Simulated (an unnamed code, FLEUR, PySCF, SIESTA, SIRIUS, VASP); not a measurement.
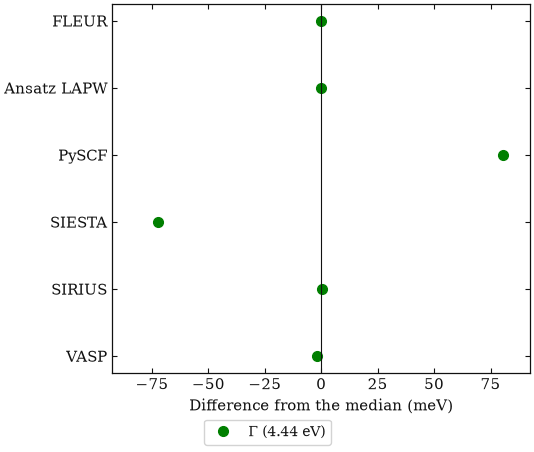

Lowest conduction level at Γ, counted from the valence-band top at Γ, for rocksalt KBr, space group Fm-3m, 2 atoms in the primitive cell; cubic a = 6.600 Å. Six programs ran PBE (no spin polarisation, no spin-orbit coupling) on the same cell and 7×7×7 k mesh. The plot shows each result less the median of the plane-wave and all-electron runs, which the legend gives.

> What spread should one expect between these programs?

The plane-wave and all-electron programs (VASP, FLEUR, SIRIUS and unnamed-code LAPW) agree within 3 meV at this point. SIESTA departs by −72 meV (at Γ) and PySCF departs by +81 meV (at Γ).

| program | kind | valence electrons | Γ (eV) |
| --- | --- | --- | --- |
| VASP | plane waves | 16 | 4.434 |
| SIRIUS | plane waves | 16 | 4.436 |
| SIESTA | local basis | 16 | 4.363 |
| PySCF | local basis | 16 | 4.516 |
| unnamed-code LAPW | all-electron | – | 4.436 |
| FLEUR | all-electron | – | 4.436 |

Settings. VASP PAW PBE potentials, release 64 (Br, K_sv), 520 eV cutoff, Fermi-Dirac smearing of 0.05 eV (VASP). PseudoDojo 0.4.1 PBE standard (scalar relativistic), 1030 eV cutoff, Fermi-Dirac smearing of 0.05 eV (SIRIUS 7.10.0). SG15 1.2 (PBE files) or PseudoDojo by element, Fermi-Dirac smearing of 0.05 eV (SIESTA 5.4.2). DZVP-MOLOPT-SR/GTH-PBE (potentials made for PBE), 7×7×7 k mesh in the self-consistent step, Fermi-Dirac smearing of 0.05 eV (PySCF 2.14.0). all-electron LAPW, Fermi-Dirac smearing of 0.05 eV (unnamed code). all-electron, Fermi-Dirac smearing of 0.05 eV (FLEUR).

Spin-orbit coupling is left out, which matters for Br. LDA, GGA and most meta-GGA functionals understate gaps. SIESTA and PySCF: the basis of atomic orbitals isn't converged, which shifts gaps and empty levels.

Cost of the runs:

- VASP: started by `mpirun -np 1 vasp_std > vasp.out`.
- FLEUR: started by `inpgen -f crystal.txt -profile fastHighL; fleur_MPI`.
- unnamed code: 2.1 s of wall time on 1 thread of an Intel Xeon 6975P-C (Granite Rapids), started by `dft run input.yaml --threads 1 --pin off --max-ram 2560MiB --backend cpu --events-out ev --progress --plain --runs-dir out`.
- SIESTA: started by `siesta KBr.fdf > KBr.out 2>&1`.
- PySCF: started by `OMP_NUM_THREADS=4 python -u run.py > log`.

Each time is that of a single run on a host shared with other jobs, which can slow it. A run may also have computed things that aren't shown. The unnamed code was a development build.
